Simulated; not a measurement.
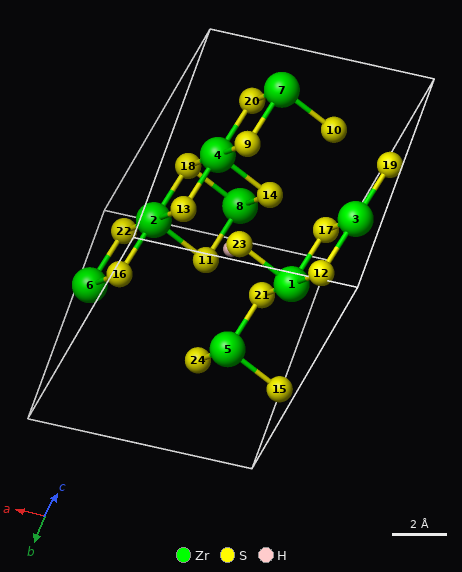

Starting structure of a defect cell of composition Zr8HS16. A ball-and-stick model of the cell of the calculation (origin shifted), seen from a free direction.

Case: H interstitial, charge +0, atoms relaxed.

These are results of DFT PBE, scalar-relativistic, plane waves, PAW, not measurements.

The input:
```yaml
crystal:
  lattice:
    - [-1.0e-10, -6.3829682949, 6.757906724]
    - [-1.0e-10, -6.3829682949, -6.757906724]
    - [7.3704169266, 6.3829682948, 0.0]
  atoms:
    - { symbol: Zr, position: [0.875, 0.875, 0.25] }
    - { symbol: Zr, position: [0.5, 0.5, 1.0] }
    - { symbol: Zr, position: [0.75, 0.75, 0.5] }
    - { symbol: Zr, position: [0.375, 0.375, 0.25] }
    - { symbol: Zr, position: [0.0, 0.0, 0.0] }
    - { symbol: Zr, position: [0.625, 0.625, 0.75] }
    - { symbol: Zr, position: [0.25, 0.25, 0.5] }
    - { symbol: Zr, position: [0.125, 0.125, 0.75] }
    - { symbol: S, position: [0.3095084477, 0.5238248857, 0.5] }
    - { symbol: S, position: [0.9345084477, 0.1488248857, 0.25] }
    - { symbol: S, position: [0.1845084477, 0.3988248857, 0.75] }
    - { symbol: S, position: [0.8095084477, 0.0238248857, 0.5] }
    - { symbol: S, position: [0.4345084477, 0.6488248857, 0.25] }
    - { symbol: S, position: [0.0595084477, 0.2738248857, 0.0] }
    - { symbol: S, position: [0.6845084477, 0.8988248857, 0.75] }
    - { symbol: S, position: [0.5595084477, 0.7738248857, 0.0] }
    - { symbol: S, position: [0.8154915523, 0.6011751143, 0.25] }
    - { symbol: S, position: [0.4404915523, 0.2261751143, 1.0] }
    - { symbol: S, position: [0.6904915523, 0.4761751143, 0.5] }
    - { symbol: S, position: [0.3154915523, 0.1011751143, 0.25] }
    - { symbol: S, position: [0.9404915523, 0.7261751143, 0.0] }
    - { symbol: S, position: [0.5654915523, 0.3511751143, 0.75] }
    - { symbol: S, position: [0.1904915523, 0.9761751143, 0.5] }
    - { symbol: S, position: [0.0654915523, 0.8511751143, 0.75] }
    - { symbol: H, position: [0.1395124347, 0.5589100607, 0.0082124168], spin: 1.0 }
basis:
  ecutwfc: 420
  xc_grid: 2
kpoints:
  mp_grid: { grid: [2, 2, 2], shift: [0.5, 0.5, 0.5] }
hamiltonian:
  xc: pbe
scf:
  occupations: { method: gaussian, width: 0.02 }
output:
  forces: true
  stress: false
  eigenvalues: true
  populations: true
  write_density: true
  write_potential: true
  elf: true
  volumetric_format: npy
magnetization:
  spin_polarized: true
relax:
  adjacent_minimum: "off"
  f_tol: 0.02
  max_steps: 60
```

Command:
```bash
dft run input.yaml --threads 4 --pin off --max-ram 10240MiB --backend cpu --events-out ev --progress --plain --runs-dir out
```

Predict the outcome.

H25 moves most: 1.11 Å roughly along [−1 1 0]. By element the largest moves are H 1.11 Å, Zr 0.14 Å, S 0.10 Å. The cell stays as it was. Some distances before and after: S21–H25 2.481 → 1.358 Å, Zr5–S21 2.574 → 2.705 Å, Zr1–S21 2.574 → 2.699 Å, Zr1–S12 2.574 → 2.491 Å. New near contacts form, among them: S21–H25 (2.48 → 1.36 Å). Among the angles between lasting bonds that change: Zr1–S10–Zr5 91.4° → 99.1°, S10–Zr5–S24 180.0° → 172.6°, S10–Zr5–S21 88.6° → 83.9°. Over 10 accepted moves (12 points after the start) the energy falls by 1.601 eV per cell of the calculation. Largest force component: 0.29 eV/Å at the start, 0.0059 eV/Å at the end. The line search rejected the trial step at point 5 of the run, counted from 0. 1 step only repeated the SCF at the same geometry. The run took 2.1 min on 4 threads of AMD EPYC 9R45 96-Core Processor (Zen 5), on a shared host, peak memory 2 GiB.

The end point in the same view:

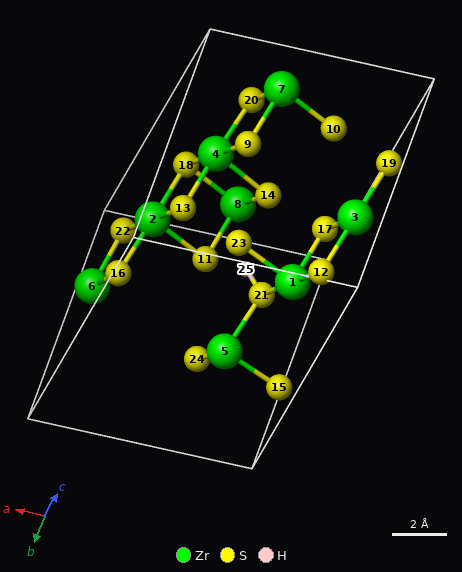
